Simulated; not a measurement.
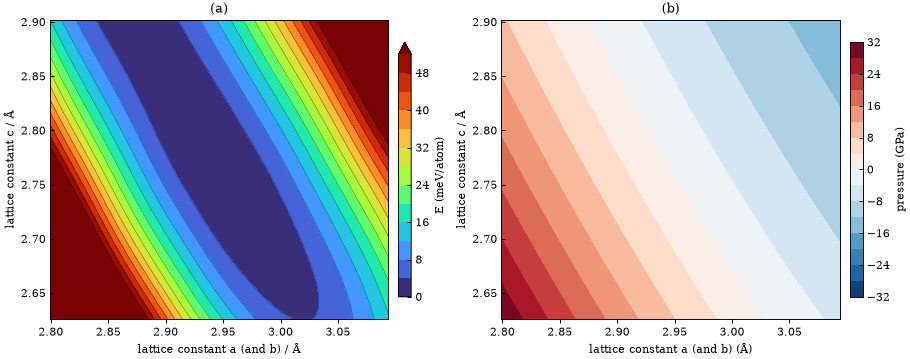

Cu (I4/mmm, No. 139; 1 atom in the cell). 
- The energy is mapped over the lattice constants a and c of the conventional cell.
- Coordinates scanned: (1) lattice constant a (and b); (2) lattice constant c.
- Nothing is relaxed (symmetry fixes all fractional coordinates).
- The scan uses a 7 × 7 grid.
- Energies: meV/atom, counted from the lowest grid point.
- All numbers below come from DFT PBE, scalar-relativistic, plane waves, PAW. Settings: cutoff 520 eV, k-mesh 22×22×22, gaussian smearing 0.15 eV, no spin polarisation.

Panel (a) is the energy; panel (b) is the computed pressure, in GPa.

In the figure: filled contours, one colour for all values above the top of the scale. Between grid points the surface is interpolated.

How does the pressure vary over the map, and what is it at the lowest grid point?

It runs from −13.9 GPa at lattice constant a (and b) = 3.094 Å, lattice constant c = 2.902 Å to 31.5 GPa at lattice constant a (and b) = 2.799 Å, lattice constant c = 2.626 Å. At the lowest grid point, lattice constant a (and b) = 2.947 Å, lattice constant c = 2.764 Å, it is 0.0 GPa.

PAW datasets: the set soft_1.

Time and hardware: the run behind this needed 10 min (wall time) on one thread of Arm Neoverse V1. Launch command: `dft run input.yaml --threads 1 --pin off --max-ram 2048MiB --backend cpu --events-out ev --progress --plain --runs-dir out`. The host was shared, so the time is rough. The program was a development build.
